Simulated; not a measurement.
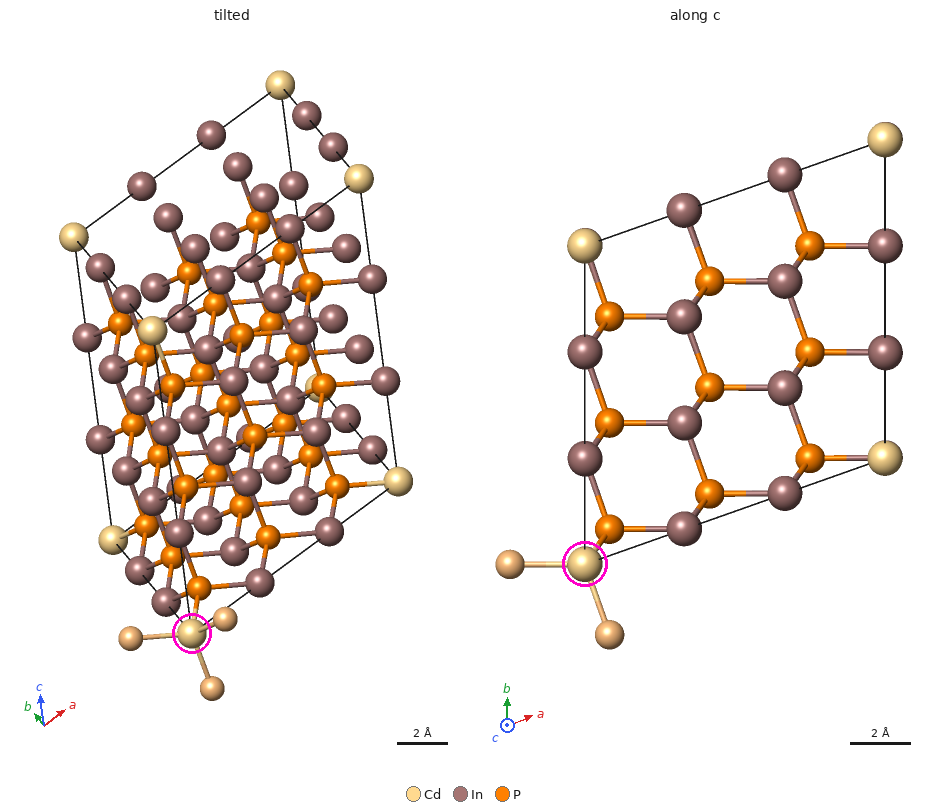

This ball-and-stick model is shown slightly off an axis and along the c axis. The wireframe shows the simulation cell. The neighbours of the ringed atom that lie outside the box are added in fainter colours.

Size of the cell: a = 12.449 Å, b = 12.449 Å, c = 12.449 Å, α = 60.00°, β = 60.00°, γ = 60.00°.

The composition is CdIn26P27.

### State the lattice type.

Face-centred cubic.

### What is the environment of the ringed atom?

It is the only cadmium atom in the cell, bonded to four P in a tetrahedral arrangement at about 2.5 Å.

### Give the coordination environment of In.

Four P in a tetrahedral arrangement at about 2.5 Å.

### How do the bonded atoms link up through the crystal?

The bonds build a three-dimensional framework.

The model was built from a structure as deposited in the Crystallography Open Database, repeated into a supercell with a point defect put in. The atoms were relaxed in a fixed cell with the program, DFT, PBE, plane-wave PAW, scalar-relativistic, frozen cores.

Time and hardware: the run behind this (54 atoms in its input) needed 2.1 min (wall time) on 4 threads of AMD EPYC 9R14 (Zen 4), with a peak memory of 6.6 GiB. The host was shared, and the program was a development build.
